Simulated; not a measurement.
**Run report: GaP, geometry relaxation (part 3 of 3)**

Continued. System: GaP (slab, 24 atoms in the cell). Method: DFT PBE+D3(BJ), scalar-relativistic, plane waves, PAW, no spin polarisation; cutoff 420 eV, 3×3×1 k-mesh, Gaussian smearing of 0.05 eV. The structure derives from an entry of the Crystallography Open Database. The input holds or restrains some coordinates. It belongs to a series of runs on one base structure; here: clean slab, lower planes held.

Geometry of the input (Å; fractional positions):
```
7.7016  0.0000  0.0000
-3.8508  6.6698  0.0000
0.0000  0.0000  23.0743
P  0.5000  0.0000  0.3467
P  0.5000  0.5000  0.3467
P  0.0000  0.0000  0.3467
P  0.0000  0.5000  0.3467
Ga 0.1667  0.8333  0.3808
Ga 0.1667  0.3333  0.3808
Ga 0.6667  0.8333  0.3808
Ga 0.6667  0.3333  0.3808
P  0.6667  0.8333  0.4830
P  0.6667  0.3333  0.4830
P  0.1667  0.8333  0.4830
P  0.1667  0.3333  0.4830
Ga 0.3333  0.6667  0.5170
Ga 0.3333  0.1667  0.5170
Ga 0.8333  0.6667  0.5170
Ga 0.8333  0.1667  0.5170
P  0.8333  0.6667  0.6192
P  0.8333  0.1667  0.6192
P  0.3333  0.6667  0.6192
P  0.3333  0.1667  0.6192
Ga 0.5000  0.5000  0.6533
Ga 0.5000  0.0000  0.6533
Ga 0.0000  0.5000  0.6533
Ga 0.0000  0.0000  0.6533
```

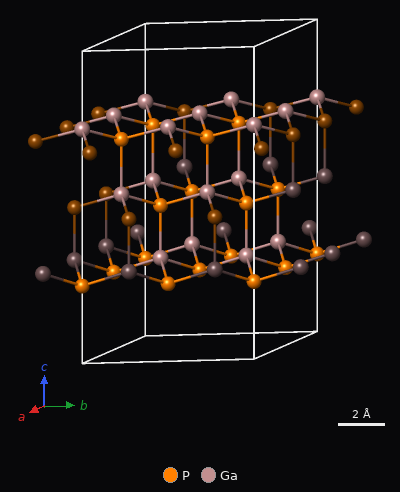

**Figure 1.** The geometry at step 3 of the log (ball-and-stick view of the cell of the calculation, with the vacuum cut short, seen slightly off an axis; neighbours outside the cell are drawn fainter).

**Output, continued**
```
  k-point 2: bands = ["-15.5300", "-15.5197", "-15.5197", "-15.5197", "-15.4378", "-15.4378", "-15.4378", "-15.4266", "-15.4243", "-15.4243", "-15.4243", "-15.4239", "-15.3679", "-15.3679", "-15.3679", "-15.3643", "-15.3442", "-15.3442", "-15.3442", "-15.3402", "-14.9273", "-14.9262", "-14.9262", "-14.9262", "-14.8613", "-14.8613", "-14.8613", "-14.8608", "-14.8301", "-14.8288", "-14.8288", "-14.8288", "-14.7755", "-14.7755", "-14.7755", "-14.7711", "-14.7544", "-14.7544", "-14.7544", "-14.7517", "-13.8900", "-13.8900", "-13.8900", "-13.8642", "-13.8483", "-13.8249", "-13.8249", "-13.8249", "-13.7857", "-13.7836", "-13.7836", "-13.7836", "-13.7308", "-13.7308", "-13.7308", "-13.7260", "-13.7102", "-13.7102", "-13.7102", "-13.7076", "-11.8939", "-11.8939", "-11.8939", "-10.9891", "-10.9891", "-10.9891", "-10.6025", "-9.9491", "-9.4443", "-9.4443", "-9.4443", "-8.3464", "-7.3564", "-6.7654", "-6.0910", "-6.0910", "-6.0910", "-5.6562", "-5.2153", "-5.2153", "-5.2153", "-4.7721", "-4.1000", "-4.0350", "-4.0350", "-4.0350", "-3.5010", "-3.5010", "-3.5010", "-3.1698", "-3.0988", "-3.0988", "-3.0988", "-2.4463", "-2.4414", "-2.4414", "-2.4414", "-2.0520", "-1.9715", "-1.9715", "-1.9715", "-1.0398", "-1.0398", "-1.0398", "-0.1008", "0.0428", "0.0428", "0.0428", "0.4022", "0.6504", "0.6504", "0.6504", "2.8382", "2.9156", "2.9156", "2.9156", "3.2825", "3.3648", "3.3648", "3.3648", "3.7180", "3.7180", "3.7180", "4.1632", "4.1632", "4.1632", "4.2280", "4.2280", "4.2280", "4.5391", "4.7442", "4.7442"]
--- Relaxed structure (4 steps of the walk, 4 accepted, 0 SCFs on fresh bases) ---
  F+E_penalty+E_count = -54471.87878265 eV   max|allowed force component| = 1.299e-2 eV/Å
  atoms:
    - { symbol: P, position: [0.5, 0.0, 0.3467053708] }
    - { symbol: P, position: [0.5, 0.5, 0.3467053708] }
    - { symbol: P, position: [0.0, 0.0, 0.3467053708] }
    - { symbol: P, position: [0.0, 0.5, 0.3467053708] }
    - { symbol: Ga, position: [0.16666666666666669, 0.8333333333333335, 0.38077084389999993] }
    - { symbol: Ga, position: [0.16666666666666669, 0.3333333333333334, 0.38077084389999993] }
    - { symbol: Ga, position: [0.6666666666666666, 0.8333333333333335, 0.38077084389999993] }
    - { symbol: Ga, position: [0.6666666666666666, 0.3333333333333334, 0.38077084389999993] }
    - { symbol: P, position: [0.6666666666666666, 0.8333333333333335, 0.48296726339999996] }
    - { symbol: P, position: [0.6666666666666666, 0.3333333333333334, 0.48296726339999996] }
    - { symbol: P, position: [0.16666666666666669, 0.8333333333333335, 0.48296726339999996] }
    - { symbol: P, position: [0.16666666666666669, 0.3333333333333334, 0.48296726339999996] }
    - { symbol: Ga, position: [0.3333333333333334, 0.6666666666666667, 0.5143496047586215] }
    - { symbol: Ga, position: [0.33333333333333337, 0.16666666666666669, 0.5143496047586215] }
    - { symbol: Ga, position: [0.8333333333333335, 0.6666666666666667, 0.5143496047586215] }
    - { symbol: Ga, position: [0.8333333333333335, 0.16666666666666669, 0.5143496047586215] }
    - { symbol: P, position: [0.8333333333333335, 0.6666666666666667, 0.6218732248943882] }
    - { symbol: P, position: [0.8333333333333335, 0.16666666666666669, 0.6218732248943882] }
    - { symbol: P, position: [0.3333333333333334, 0.6666666666666667, 0.6218732248943882] }
    - { symbol: P, position: [0.33333333333333337, 0.16666666666666669, 0.6218732248943882] }
    - { symbol: Ga, position: [0.5, 0.5, 0.6511423381122937] }
    - { symbol: Ga, position: [0.5, 4.235081924625214e-34, 0.6511423381122938] }
    - { symbol: Ga, position: [0.0, 0.5, 0.6511423381122938] }
    - { symbol: Ga, position: [-5.14922653449579e-34, -9.625186192330029e-35, 0.6511423381122938] }
```

**Trajectory as extended XYZ (Å, eV, eV/Å), 4 frames, from step=1 to step=4**
```
24
Lattice="7.7016 0.0000 0.0000 -3.8508 6.6698 0.0000 0.0000 0.0000 23.0743" Properties=species:S:1:pos:R:3:forces:R:3 step=1 energy=-54471.66113
P     3.8508    0.0000    8.0000    0.0000   0.0000   0.2214
P     1.9254    3.3349    8.0000    0.0000   0.0000   0.2214
P     0.0000    0.0000    8.0000    0.0000   0.0000   0.2214
P    -1.9254    3.3349    8.0000    0.0000   0.0000   0.2214
Ga   -1.9254    5.5581    8.7860    0.0000   0.0000  -0.7607
Ga    0.0000    2.2233    8.7860    0.0000   0.0000  -0.7607
Ga    1.9254    5.5581    8.7860    0.0000   0.0000  -0.7607
Ga    3.8508    2.2233    8.7860    0.0000   0.0000  -0.7607
P     1.9254    5.5581   11.1442    0.0000   0.0000   0.7341
P     3.8508    2.2233   11.1442    0.0000   0.0000   0.7341
P    -1.9254    5.5581   11.1442    0.0000   0.0000   0.7341
P     0.0000    2.2233   11.1442    0.0000   0.0000   0.7341
Ga    0.0000    4.4465   11.9302    0.0000   0.0000  -0.7377
Ga    1.9254    1.1116   11.9302    0.0000   0.0000  -0.7377
Ga    3.8508    4.4465   11.9302    0.0000   0.0000  -0.7377
Ga    5.7762    1.1116   11.9302    0.0000   0.0000  -0.7377
P     3.8508    4.4465   14.2883    0.0000   0.0000   0.8845
P     5.7762    1.1116   14.2883    0.0000   0.0000   0.8845
P     0.0000    4.4465   14.2883    0.0000   0.0000   0.8845
P     1.9254    1.1116   14.2883    0.0000   0.0000   0.8845
Ga    1.9254    3.3349   15.0743    0.0000   0.0000  -0.3418
Ga    3.8508    0.0000   15.0743    0.0000   0.0000  -0.3418
Ga   -1.9254    3.3349   15.0743    0.0000   0.0000  -0.3418
Ga    0.0000    0.0000   15.0743    0.0000   0.0000  -0.3418
24
Lattice="7.7016 0.0000 0.0000 -3.8508 6.6698 0.0000 0.0000 0.0000 23.0743" Properties=species:S:1:pos:R:3:forces:R:3 step=2 energy=-54471.81558
P     3.8508    0.0000    8.0000    0.0000   0.0000   0.2113
P     1.9254    3.3349    8.0000    0.0000   0.0000   0.2113
P     0.0000    0.0000    8.0000    0.0000   0.0000   0.2113
P    -1.9254    3.3349    8.0000    0.0000   0.0000   0.2113
Ga   -1.9254    5.5581    8.7860    0.0000   0.0000  -0.8008
Ga    0.0000    2.2233    8.7860    0.0000   0.0000  -0.8008
Ga    1.9254    5.5581    8.7860    0.0000   0.0000  -0.8008
Ga    3.8508    2.2233    8.7860    0.0000   0.0000  -0.8008
P     1.9254    5.5581   11.1442    0.0000   0.0000   0.6673
P     3.8508    2.2233   11.1442    0.0000   0.0000   0.6673
P    -1.9254    5.5581   11.1442    0.0000   0.0000   0.6673
P     0.0000    2.2233   11.1442    0.0000   0.0000   0.6673
Ga    0.0000    4.4465   11.8996    0.0000   0.0000  -0.3797
Ga    1.9254    1.1116   11.8996    0.0000   0.0000  -0.3797
Ga    3.8508    4.4465   11.8996    0.0000   0.0000  -0.3797
Ga    5.7762    1.1116   11.8996    0.0000   0.0000  -0.3797
P     3.8508    4.4465   14.3084    0.0000   0.0000   0.4516
P     5.7762    1.1116   14.3084    0.0000   0.0000   0.4516
P     0.0000    4.4465   14.3084    0.0000   0.0000   0.4516
P     1.9254    1.1116   14.3084    0.0000   0.0000   0.4516
Ga    1.9254    3.3349   15.0400    0.0000   0.0000  -0.1493
Ga    3.8508    0.0000   15.0400    0.0000   0.0000  -0.1493
Ga   -1.9254    3.3349   15.0400    0.0000   0.0000  -0.1493
Ga    0.0000    0.0000   15.0400    0.0000   0.0000  -0.1493
24
Lattice="7.7016 0.0000 0.0000 -3.8508 6.6698 0.0000 0.0000 0.0000 23.0743" Properties=species:S:1:pos:R:3:forces:R:3 step=3 energy=-54471.87759
P     3.8508    0.0000    8.0000    0.0000   0.0000   0.2070
P     1.9254    3.3349    8.0000    0.0000   0.0000   0.2070
P     0.0000    0.0000    8.0000    0.0000   0.0000   0.2070
P    -1.9254    3.3349    8.0000    0.0000   0.0000   0.2070
Ga   -1.9254    5.5581    8.7860    0.0000   0.0000  -0.8401
Ga    0.0000    2.2233    8.7860    0.0000   0.0000  -0.8401
Ga    1.9254    5.5581    8.7860    0.0000   0.0000  -0.8401
Ga    3.8508    2.2233    8.7860    0.0000   0.0000  -0.8401
P     1.9254    5.5581   11.1442    0.0000   0.0000   0.6695
P     3.8508    2.2233   11.1442    0.0000   0.0000   0.6695
P    -1.9254    5.5581   11.1442    0.0000   0.0000   0.6695
P     0.0000    2.2233   11.1442    0.0000   0.0000   0.6695
Ga    0.0000    4.4465   11.8785    0.0000   0.0000  -0.0479
Ga    1.9254    1.1116   11.8785    0.0000   0.0000  -0.0479
Ga    3.8508    4.4465   11.8785    0.0000   0.0000  -0.0479
Ga    5.7762    1.1116   11.8785    0.0000   0.0000  -0.0479
P     3.8508    4.4465   14.3570    0.0000   0.0000   0.0485
P     5.7762    1.1116   14.3570    0.0000   0.0000   0.0485
P     0.0000    4.4465   14.3570    0.0000   0.0000   0.0485
P     1.9254    1.1116   14.3570    0.0000   0.0000   0.0485
Ga    1.9254    3.3349   15.0456    0.0000   0.0000  -0.0368
Ga    3.8508    0.0000   15.0456    0.0000   0.0000  -0.0368
Ga   -1.9254    3.3349   15.0456    0.0000   0.0000  -0.0368
Ga    0.0000    0.0000   15.0456    0.0000   0.0000  -0.0368
24
Lattice="7.7016 0.0000 0.0000 -3.8508 6.6698 0.0000 0.0000 0.0000 23.0743" Properties=species:S:1:pos:R:3:forces:R:3 step=4 energy=-54471.87878
P     3.8508    0.0000    8.0000    0.0000   0.0000   0.2040
P     1.9254    3.3349    8.0000    0.0000   0.0000   0.2040
P     0.0000    0.0000    8.0000    0.0000   0.0000   0.2040
P    -1.9254    3.3349    8.0000    0.0000   0.0000   0.2040
Ga   -1.9254    5.5581    8.7860    0.0000   0.0000  -0.8487
Ga    0.0000    2.2233    8.7860    0.0000   0.0000  -0.8487
Ga    1.9254    5.5581    8.7860    0.0000   0.0000  -0.8487
Ga    3.8508    2.2233    8.7860    0.0000   0.0000  -0.8487
P     1.9254    5.5581   11.1442    0.0000   0.0000   0.6275
P     3.8508    2.2233   11.1442    0.0000   0.0000   0.6275
P    -1.9254    5.5581   11.1442    0.0000   0.0000   0.6275
P     0.0000    2.2233   11.1442    0.0000   0.0000   0.6275
Ga    0.0000    4.4465   11.8683    0.0000   0.0000  -0.0061
Ga    1.9254    1.1116   11.8683    0.0000   0.0000  -0.0061
Ga    3.8508    4.4465   11.8683    0.0000   0.0000  -0.0061
Ga    5.7762    1.1116   11.8683    0.0000   0.0000  -0.0061
P     3.8508    4.4465   14.3493    0.0000   0.0000   0.0103
P     5.7762    1.1116   14.3493    0.0000   0.0000   0.0103
P     0.0000    4.4465   14.3493    0.0000   0.0000   0.0103
P     1.9254    1.1116   14.3493    0.0000   0.0000   0.0103
Ga    1.9254    3.3349   15.0247    0.0000   0.0000   0.0130
Ga    3.8508    0.0000   15.0247    0.0000   0.0000   0.0130
Ga   -1.9254    3.3349   15.0247    0.0000   0.0000   0.0130
Ga    0.0000    0.0000   15.0247    0.0000   0.0000   0.0130
```

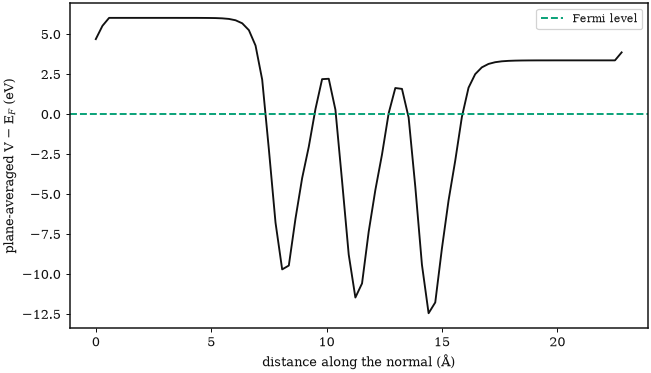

**Figure 2.** Plane average of the electrostatic potential energy of an electron across the cell, from the Fermi level. The vacuum level lies 3.37 eV above the Fermi level on the upper side and 6.02 eV on the lower.

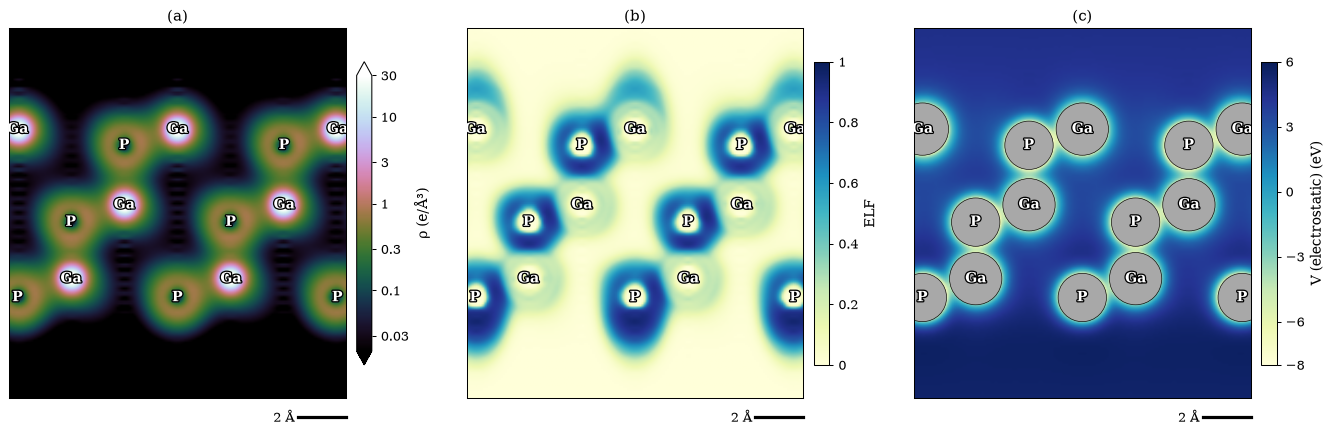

**Figure 3.** (a) valence pseudo-density; (b) electron localisation function; (c) electrostatic potential energy of an electron on the (110) plane of the calculation cell, a cut from vacuum to vacuum. Grey discs, where drawn, cover atomic cores. Ga–P (2.34 Å): ρ is about 0.57 e/Å³ halfway; the ELF is about 0.75 at the midpoint. Ga–P (2.48 Å): ρ at the midpoint is about 0.44 e/Å³, with its minimum of 0.39 e/Å³ about 1.1 Å from Ga; the ELF is about 0.65 at the midpoint. The density dies away to nearly zero in the vacuum. The strong features right at Ga lie inside the PAW spheres (semicore, d or f shells) and say nothing about bonding. In a PAW calculation such maps are meaningful between the atoms, not at the nuclei.

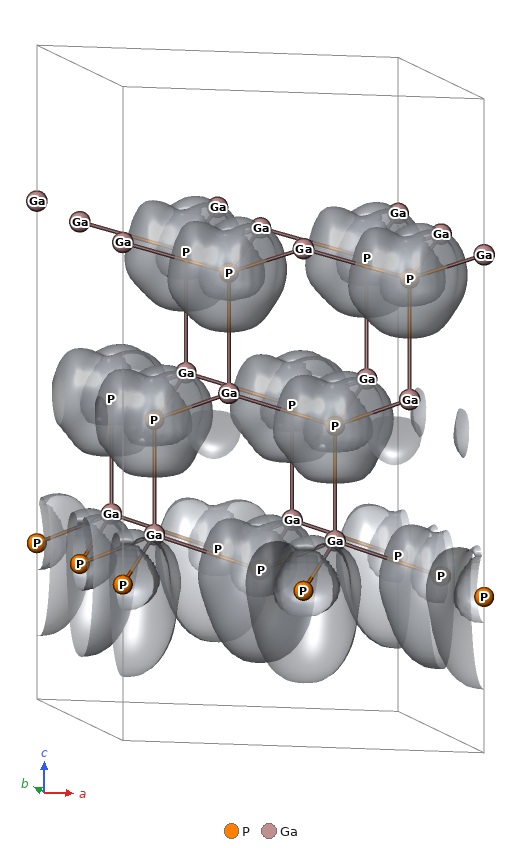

**Figure 4.** Isosurface of the ELF at 0.7 (grey), seen slightly off an axis. Core shells and regions of very low density are left out. Sticks mark near contacts. Along the contacts the grid gives the following. Ga–P (2.32 Å): the ELF is about 0.75 at the midpoint. Ga–P (2.48 Å): the ELF is about 0.65 at the midpoint.

**Summary**

```json
{"quantity": "outcome", "value": "converged under the restraints of the input"}
{"quantity": "electrons treated", "value": "216"}
{"quantity": "free energy", "value": "−54471.8788 eV"}
{"quantity": "work function, top face", "value": "3.37 eV"}
{"quantity": "work function, bottom face", "value": "6.02 eV"}
{"quantity": "Fermi energy", "value": "0.308 eV"}
{"quantity": "gap on the k-point mesh", "value": "none (metallic)"}
{"quantity": "final volume", "value": "1185.27 Å³"}
{"quantity": "work function (upper face)", "value": "3.37 eV"}
{"quantity": "largest force (length of the vector) at the end, held atoms and coordinates included", "value": "0.849 eV/Å"}
{"quantity": "hardware", "value": "4 threads of Arm Neoverse V1, 24 GiB of memory available, shared host"}
{"quantity": "wall time", "value": "73 s (CPU time 4.8 min)"}
{"quantity": "peak memory", "value": "2.2 GiB"}
```

**Notes**

The program warns: the exchange-correlation potential is rough where the density is thin.
